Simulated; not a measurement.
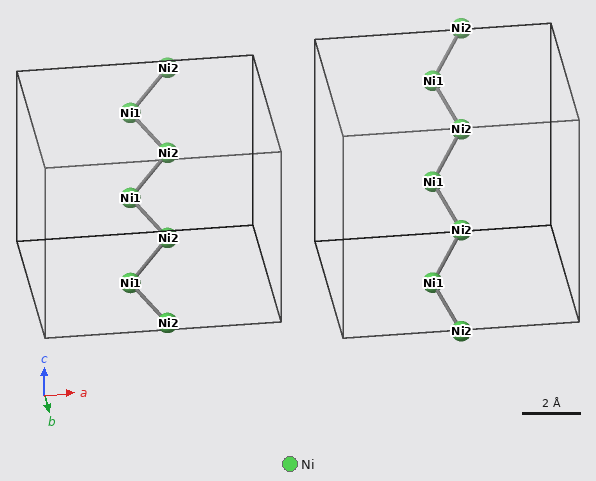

Two geometries of a wire of composition Ni, drawn at one scale. One is the start of a relaxation, the other its converged end. The picture is a ball-and-stick view of the 2 repeat of the cell, with the vacuum cut short, seen from a free direction.

Level of theory: DFT PBE, scalar-relativistic, plane waves, PAW. (plane-wave cutoff 420 eV; k-point mesh 1 × 1 × 16; occupations gaussian; smearing width 0.05 eV; collinear spin; cell relaxed at fixed a, b, alpha, beta, gamma; force threshold 0.01 eV/Å; at most 45 steps)

Q: Which one is relaxed?

A: The left one is the relaxed one. Case: zigzag chain of atoms. The energy falls by 0.235 eV per cell of the calculation in 10 accepted moves (14 points after the start). Largest force component: 0.017 eV/Å at the start, 0.0017 eV/Å at the end. The line search rejected the trial steps at points 2, 10, 11 of the run, counted from 0. The SCF was repeated once at an unchanged geometry on a basis and grid sized afresh for the cell, which shifted the energy by 3.0 meV per cell of the calculation at most. The largest moves relative to the structure's centre, 0.15 Å, are those of Ni1 and Ni2. Along the periodic axis the drawn cell goes c 8.061 → 6.790 Å (−15.8 %). Near-neighbour distances that change, for instance: Ni1–Ni2 2.253 → 2.141 Å. Among the angles between lasting bonds that change: Ni2–Ni1–Ni2 126.9° → 104.9°. The run took 37 s on 2 threads of AMD EPYC 9R45 96-Core Processor (Zen 5), with other jobs on the host, peak memory 0.7 GiB.

Limits of the set-up: the k-point mesh may be coarse for a cell with partly filled bands.
